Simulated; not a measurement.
# Run report: Mg8S7 (charge +2), geometry relaxation (part 3 of 3)

The same run, continued: Mg8S7 (defect cell, 15 atoms in the cell, total charge +2); DFT PBEsol, scalar-relativistic, plane waves, PAW, no spin polarisation; cutoff 420 eV, 4×4×4 k-mesh, Gaussian smearing of 0.05 eV. The structure derives from a Materials Project entry. It belongs to a series of runs on one base structure; here: atom 12 (S) set half-way to the vacancy, atoms relaxed in the symmetry of that start.

Geometry of the input (Å; fractional positions):
```
4.0288  0.0000  -6.4152
4.0288  0.0000  6.4152
-4.0288  -6.9781  0.0000
Mg 0.9185  0.4148  0.3333
Mg 0.4185  0.9148  0.3333
Mg 0.9185  0.4148  0.8333
Mg 0.4185  0.9148  0.8333
Mg 0.3352  0.3315  0.1667
Mg 0.8352  0.8315  0.1667
Mg 0.3352  0.3315  0.6667
Mg 0.8352  0.8315  0.6667
S  0.1440  0.5227  0.1667
S  0.6440  0.0227  0.6667
S  0.1440  0.5227  0.6667
S  0.6856  0.8144  0.2500
S  0.2273  0.1060  0.3333
S  0.7273  0.6060  0.8333
S  0.2273  0.1060  0.8333
```

Trajectory as extended XYZ, continued
```
15
Lattice="4.0288 0.0000 -6.4152 4.0288 0.0000 6.4152 -4.0288 -6.9781 0.0000" Properties=species:S:1:pos:R:3:forces:R:3 step=7 energy=-21518.13583
Mg    4.0420   -2.5001   -3.1811   -0.0690  -0.0568   0.2313
Mg    3.9314   -2.5284    2.8946   -0.0151  -0.0016   0.0473
Mg    1.9417   -5.6980   -3.0213    0.0047   0.0281   0.0402
Mg    1.7496   -5.5132    3.4631   -0.0070  -0.0297  -0.0189
Mg    2.2051   -1.0753    0.2826   -0.0653  -0.0134  -0.0389
Mg    6.3572   -1.0963   -0.7721    0.0579   0.0717  -0.0211
Mg    0.1125   -4.5439   -0.2020    0.0315   0.0149  -0.0006
Mg    4.1872   -4.5942    0.2489   -0.0444  -0.0706   0.0126
S     1.8658   -1.1416    2.8785    0.0800  -0.0487  -0.0321
S    -0.1670   -4.9174   -3.7911   -0.0276   0.0243   0.0216
S    -0.1815   -4.6367    2.3213    0.0277   0.1017   0.0659
S     4.4526   -2.1289    0.3836   -0.0261  -0.0007  -0.2521
S     0.4618   -2.2381   -1.0680    0.0408   0.0118  -0.0739
S     2.2096   -5.6712   -0.6399    0.0048  -0.0603  -0.0122
S    -1.9449   -5.7967   -0.6233    0.0059   0.0296   0.0301
15
Lattice="4.0288 0.0000 -6.4152 4.0288 0.0000 6.4152 -4.0288 -6.9781 0.0000" Properties=species:S:1:pos:R:3:forces:R:3 step=8 energy=-21518.25004
Mg    4.0439   -2.4961   -2.9838   -0.0156  -0.0863   0.4044
Mg    3.9496   -2.5293    2.8307   -0.1022  -0.0153   0.0875
Mg    1.9480   -5.6907   -3.0206    0.0092  -0.0114  -0.0177
Mg    1.7389   -5.5221    3.4770    0.0019   0.0452  -0.0424
Mg    2.1790   -1.0734    0.2654   -0.1201   0.0039   0.0095
Mg    6.3822   -1.1039   -0.8362    0.0347   0.0441   0.0473
Mg    0.1239   -4.5208   -0.1826    0.0149   0.0050   0.0361
Mg    4.1730   -4.6229    0.2577   -0.0474  -0.0976   0.0015
S     1.8699   -1.1583    2.8968    0.0738   0.0088  -0.1665
S    -0.1728   -4.9209   -3.7780    0.0015   0.0312  -0.0593
S    -0.1792   -4.5795    2.3590    0.0202   0.1237   0.0412
S     4.4110   -2.1500    0.2698    0.0378  -0.0138  -0.4012
S     0.4909   -2.2481   -1.1361    0.0746   0.0641  -0.0173
S     2.1979   -5.6839   -0.6373    0.0129  -0.0946   0.0251
S    -1.9330   -5.7801   -0.6076    0.0027  -0.0064   0.0512
15
Lattice="4.0288 0.0000 -6.4152 4.0288 0.0000 6.4152 -4.0288 -6.9781 0.0000" Properties=species:S:1:pos:R:3:forces:R:3 step=9 energy=-21518.40030
Mg    4.0649   -2.5071   -2.7897   -0.0567  -0.0654   0.4911
Mg    3.9424   -2.5301    2.7875   -0.1104  -0.0215   0.1467
Mg    1.9565   -5.6872   -3.0250    0.0239  -0.0213  -0.0513
Mg    1.7372   -5.5067    3.4819    0.0094   0.0365  -0.0743
Mg    2.1572   -1.0720    0.2556   -0.1669   0.0197   0.0319
Mg    6.4043   -1.1113   -0.8756    0.0639   0.0479   0.0875
Mg    0.1316   -4.5016   -0.1633    0.0049   0.0128   0.0704
Mg    4.1616   -4.6535    0.2506   -0.0355  -0.1187   0.0223
S     1.8578   -1.1683    2.8967    0.1149   0.0180  -0.2275
S    -0.1695   -4.9219   -3.7828    0.0032   0.0583  -0.0946
S    -0.1784   -4.5214    2.3922    0.0325   0.1086   0.0497
S     4.3772   -2.1739    0.1693    0.0710  -0.0330  -0.5688
S     0.5167   -2.2535   -1.1839    0.0327   0.0647   0.0175
S     2.1836   -5.6988   -0.6372    0.0103  -0.1098   0.0431
S    -1.9202   -5.7727   -0.6021    0.0013   0.0038   0.0554
15
Lattice="4.0288 0.0000 -6.4152 4.0288 0.0000 6.4152 -4.0288 -6.9781 0.0000" Properties=species:S:1:pos:R:3:forces:R:3 step=10 energy=-21518.56651
Mg    4.0801   -2.5098   -2.5981   -0.1327  -0.0779   0.3398
Mg    3.9315   -2.5310    2.7517   -0.1229  -0.0394   0.2201
Mg    1.9687   -5.6900   -3.0317    0.0388  -0.0053  -0.0773
Mg    1.7422   -5.4931    3.4817    0.0034   0.0588  -0.0838
Mg    2.1320   -1.0689    0.2505   -0.1926   0.0438   0.0398
Mg    6.4329   -1.1141   -0.9148    0.0726   0.0433   0.1200
Mg    0.1387   -4.4808   -0.1289   -0.0106   0.0095   0.1008
Mg    4.1516   -4.6883    0.2406   -0.0176  -0.1333   0.0226
S     1.8392   -1.1846    2.8920    0.1974   0.0515  -0.2790
S    -0.1606   -4.9216   -3.7926    0.0093   0.0914  -0.1260
S    -0.1749   -4.4552    2.4403    0.0388   0.0441   0.0168
S     4.3371   -2.2041    0.0422    0.1495  -0.0078  -0.4650
S     0.5430   -2.2613   -1.2241   -0.0398   0.0680   0.0564
S     2.1663   -5.7117   -0.6363    0.0016  -0.1485   0.0532
S    -1.9046   -5.7655   -0.5985    0.0033   0.0023   0.0607
15
Lattice="4.0288 0.0000 -6.4152 4.0288 0.0000 6.4152 -4.0288 -6.9781 0.0000" Properties=species:S:1:pos:R:3:forces:R:3 step=11 energy=-21518.58765
Mg    4.0370   -2.4680   -2.4178   -0.1854  -0.1034  -0.8777
Mg    3.8735   -2.5425    2.8216    0.0315  -0.0588   0.1042
Mg    1.9912   -5.6959   -3.0541    0.0142   0.0166   0.0002
Mg    1.7880   -5.3991    3.4609    0.0276  -0.0434  -0.0090
Mg    2.1024   -1.0525    0.2694    0.0683  -0.0228   0.0142
Mg    6.4717   -1.1331   -0.9528   -0.1337  -0.0407   0.1986
Mg    0.1528   -4.4767   -0.0346   -0.0403   0.0183   0.0811
Mg    4.1415   -4.7746    0.1641    0.0291   0.1638   0.0024
S     1.8101   -1.1860    2.8344    0.2238  -0.0169  -0.0350
S    -0.1192   -4.9108   -3.8770   -0.0491   0.1005   0.0700
S    -0.1700   -4.3685    2.5067    0.0410  -0.0273   0.0071
S     4.3209   -2.2545   -0.1157    0.1527   0.1051   0.6354
S     0.5601   -2.2775   -1.1806   -0.1561  -0.0667  -0.1367
S     2.1236   -5.7707   -0.6352   -0.0127  -0.0263  -0.0136
S    -1.8605   -5.7696   -0.6154   -0.0113   0.0009  -0.0422
15
Lattice="4.0288 0.0000 -6.4152 4.0288 0.0000 6.4152 -4.0288 -6.9781 0.0000" Properties=species:S:1:pos:R:3:forces:R:3 step=12 energy=-21518.69557
Mg    4.1376   -2.4697   -2.5906   -0.0319  -0.0427  -0.3024
Mg    3.8797   -2.5434    2.9655   -0.0301  -0.0549   0.0868
Mg    2.0029   -5.6861   -3.0192    0.0166  -0.0050  -0.0108
Mg    1.8344   -5.4559    3.4269    0.0185   0.0205   0.0024
Mg    2.1081   -1.0647    0.2414    0.0239  -0.0434  -0.0027
Mg    6.3908   -1.1094   -0.8458   -0.0267  -0.0151   0.0901
Mg    0.1050   -4.5181   -0.0145   -0.0119   0.0255   0.0190
Mg    4.1472   -4.7127    0.1429   -0.0037   0.0674   0.0038
S     1.8958   -1.1400    2.7890    0.0704  -0.0327   0.0102
S    -0.0817   -4.8757   -3.8821   -0.0207   0.0677  -0.0029
S    -0.1361   -4.4429    2.4912    0.0168   0.0160   0.0116
S     4.2785   -2.2442   -0.2131    0.0506   0.0321   0.2031
S     0.4396   -2.2913   -1.0668   -0.0510   0.0063  -0.0724
S     2.1160   -5.7393   -0.6064   -0.0148  -0.0311   0.0027
S    -1.8948   -5.7865   -0.6444   -0.0061  -0.0106  -0.0370
15
Lattice="4.0288 0.0000 -6.4152 4.0288 0.0000 6.4152 -4.0288 -6.9781 0.0000" Properties=species:S:1:pos:R:3:forces:R:3 step=13 energy=-21518.72280
Mg    4.2085   -2.4501   -2.7384    0.0010   0.0111  -0.0229
Mg    3.8645   -2.5776    3.1283    0.0179   0.0105  -0.0080
Mg    2.0075   -5.6924   -2.9922    0.0101  -0.0058  -0.0076
Mg    1.8701   -5.4553    3.4010   -0.0091  -0.0215  -0.0151
Mg    2.1403   -1.0764    0.2204    0.0038  -0.0115  -0.0055
Mg    6.3512   -1.0935   -0.7458    0.0055   0.0011   0.0140
Mg    0.0559   -4.5481    0.0083    0.0084   0.0041   0.0079
Mg    4.1355   -4.6664    0.1034   -0.0069  -0.0024   0.0082
S     1.9823   -1.1167    2.7488    0.0049  -0.0114  -0.0040
S    -0.0497   -4.8511   -3.9068   -0.0088   0.0269  -0.0098
S    -0.1287   -4.4850    2.4900    0.0202   0.0219  -0.0001
S     4.2529   -2.2433   -0.3370   -0.0263  -0.0208   0.0280
S     0.3718   -2.2969   -0.9537   -0.0195   0.0064   0.0390
S     2.0894   -5.7271   -0.5793    0.0029  -0.0047  -0.0015
S    -1.9284   -5.8002   -0.6730   -0.0037  -0.0041  -0.0223
15
Lattice="4.0288 0.0000 -6.4152 4.0288 0.0000 6.4152 -4.0288 -6.9781 0.0000" Properties=species:S:1:pos:R:3:forces:R:3 step=14 energy=-21518.71917 accepted=F
Mg    4.2323   -2.4358   -2.7920    0.0709  -0.0361   0.0229
Mg    3.9061   -2.5359    3.2063   -0.1015  -0.0776   0.0351
Mg    2.0344   -5.6953   -3.0010   -0.0374   0.0055  -0.0066
Mg    1.9040   -5.4858    3.3487    0.0593   0.1153   0.0814
Mg    2.1271   -1.0871    0.2119   -0.0060   0.0462   0.0096
Mg    6.2867   -1.0936   -0.7025   -0.0204  -0.0075  -0.0110
Mg    0.0462   -4.5753    0.0236   -0.0624  -0.0249  -0.0582
Mg    4.1346   -4.6749    0.0975    0.0455  -0.0108  -0.0242
S     2.0207   -1.1074    2.7379    0.0110   0.0223  -0.0075
S    -0.0119   -4.7899   -3.9038    0.0312  -0.0160  -0.0024
S    -0.0979   -4.4934    2.4882   -0.0433  -0.0352  -0.0203
S     4.1968   -2.2683   -0.3924    0.0309   0.0374  -0.0245
S     0.2959   -2.2953   -0.8507    0.0272   0.0025  -0.0486
S     2.0844   -5.7261   -0.5851   -0.0108   0.0071   0.0482
S    -1.9363   -5.8161   -0.7126    0.0058  -0.0282   0.0061
15
Lattice="4.0288 0.0000 -6.4152 4.0288 0.0000 6.4152 -4.0288 -6.9781 0.0000" Properties=species:S:1:pos:R:3:forces:R:3 step=15 energy=-21518.72646
Mg    4.2315   -2.4425   -2.7683   -0.0008   0.0009  -0.0023
Mg    3.8733   -2.5646    3.1706    0.0049   0.0008   0.0069
Mg    2.0200   -5.6924   -2.9870    0.0015   0.0004   0.0034
Mg    1.8890   -5.4576    3.3733    0.0046   0.0011  -0.0050
Mg    2.1358   -1.0833    0.2139   -0.0019  -0.0036  -0.0010
Mg    6.3222   -1.0925   -0.7136   -0.0005   0.0021   0.0072
Mg    0.0409   -4.5648    0.0129   -0.0016   0.0013  -0.0029
Mg    4.1395   -4.6704    0.0959   -0.0021   0.0002  -0.0017
S     2.0046   -1.1065    2.7388    0.0029  -0.0013  -0.0041
S    -0.0260   -4.8233   -3.9093   -0.0012   0.0061  -0.0018
S    -0.1185   -4.4877    2.4881    0.0018  -0.0009  -0.0026
S     4.2287   -2.2551   -0.3673   -0.0057  -0.0043  -0.0026
S     0.3330   -2.2988   -0.9028   -0.0027  -0.0017   0.0051
S     2.0842   -5.7260   -0.5709   -0.0004   0.0003   0.0021
S    -1.9350   -5.8144   -0.7001    0.0013  -0.0014  -0.0007
15
Lattice="4.0288 0.0000 -6.4152 4.0288 0.0000 6.4152 -4.0288 -6.9781 0.0000" Properties=species:S:1:pos:R:3:forces:R:3 step=16 energy=-21518.72741
Mg    4.2542   -2.4380   -2.8100    0.0072  -0.0072   0.0086
Mg    3.8809   -2.5573    3.2182   -0.0162  -0.0081  -0.0123
Mg    2.0282   -5.6943   -2.9746   -0.0042   0.0043  -0.0056
Mg    1.9101   -5.4575    3.3530    0.0044   0.0124   0.0012
Mg    2.1340   -1.0894    0.2068   -0.0053   0.0060  -0.0031
Mg    6.2973   -1.0891   -0.6799   -0.0139  -0.0059  -0.0096
Mg    0.0238   -4.5796    0.0197   -0.0087  -0.0094  -0.0067
Mg    4.1406   -4.6649    0.0857    0.0055  -0.0067  -0.0024
S     2.0306   -1.0969    2.7258    0.0042  -0.0050   0.0015
S    -0.0032   -4.7999   -3.9138    0.0042   0.0098   0.0067
S    -0.1107   -4.5013    2.4874    0.0002   0.0006   0.0081
S     4.2064   -2.2616   -0.4131   -0.0005   0.0026  -0.0074
S     0.2978   -2.3021   -0.8552    0.0189   0.0049   0.0190
S     2.0772   -5.7234   -0.5569    0.0020   0.0000   0.0001
S    -1.9441   -5.8249   -0.7191    0.0023   0.0018   0.0019
```

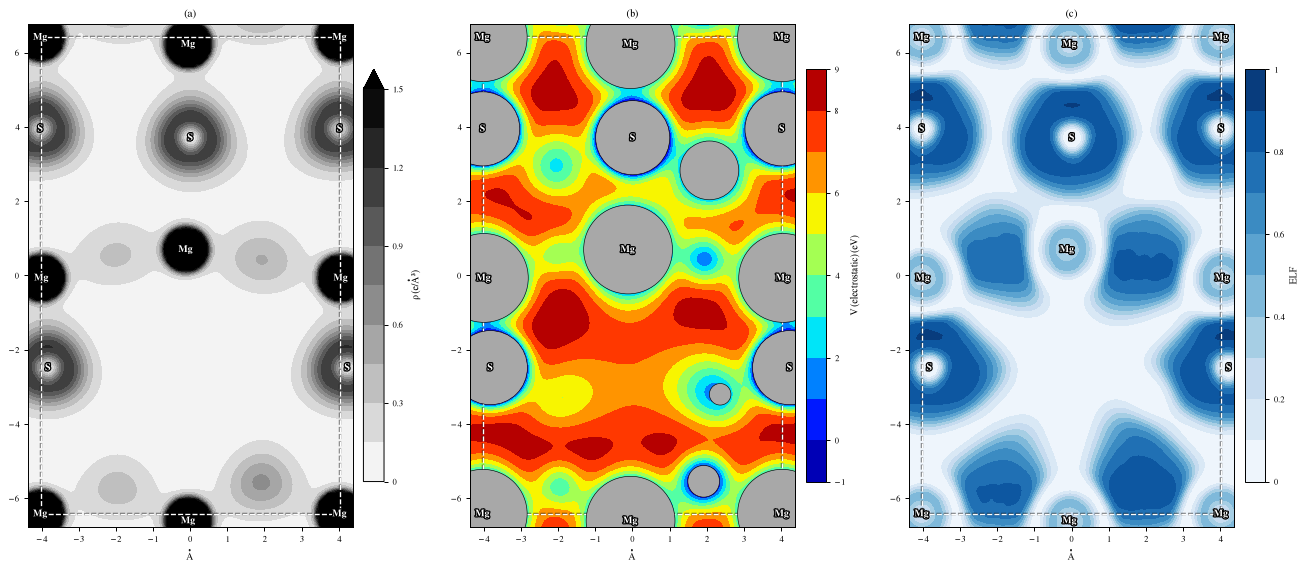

*(a) valence charge density (pseudo); (b) electrostatic potential (local pseudopotential plus Hartree) felt by an electron; (c) electron localisation function on the (110) plane of the calculation cell. Grey discs, where drawn, cover atomic cores.*

Atoms in the plane: Mg and S. Mg–S (2.42 Å): the density is about 0.38 e/Å³ at the midpoint; the ELF is about 0.80 at the midpoint. Mg–S (2.47 Å): the density is about 0.34 e/Å³ at the midpoint; the ELF is about 0.80 at the midpoint. Mg–S (2.47 Å): ρ at the midpoint is about 0.34 e/Å³; the ELF is about 0.80 at the midpoint. The density dies away to nearly zero in the voids. Outside the cores the potential energy rises away from the atoms and is highest about 2.1 Å from the nearest atoms; outside the discs it spans about 10 eV, and its zero is arbitrary. The plotted fields are those of the smooth pseudo-waves, so they aren't physical inside the PAW spheres.

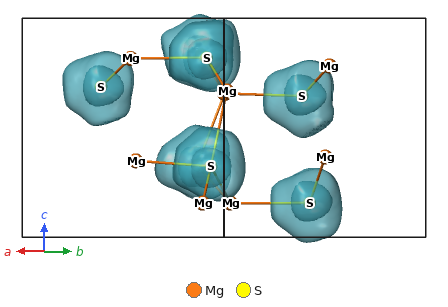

*Isosurface of the electron localisation function at 0.8 (cyan), seen along [110]. Only the valence region is drawn (cores and ρ < 0.01 e/Å³ removed). Sticks mark near contacts. The outline is the calculation cell.*

Along the contacts the grid gives the following. Mg–S (2.35 Å): the ELF is about 0.80 at the midpoint. Mg–S (2.40 Å): the ELF is about 0.80 at the midpoint.

Key numbers

| quantity | value |
| --- | --- |
| outcome | converged |
| electrons treated | 120 |
| free energy | −21518.7274 eV |
| Fermi energy | 3.822 eV |
| gap on the k-point mesh | 2.34 eV |
| pressure | 2.59 GPa |
| final volume | 360.70 Å³ |
| largest force (length of the vector) at the end | 0.027 eV/Å |
| hardware | 4 threads of Arm Neoverse V1, 24 GiB of memory available, shared host |
| wall time | 7.9 min (CPU time 31 min) |
| peak memory | 1.3 GiB |

Notes

The program warns: the SCF threshold is looser than advised for the printed stress.
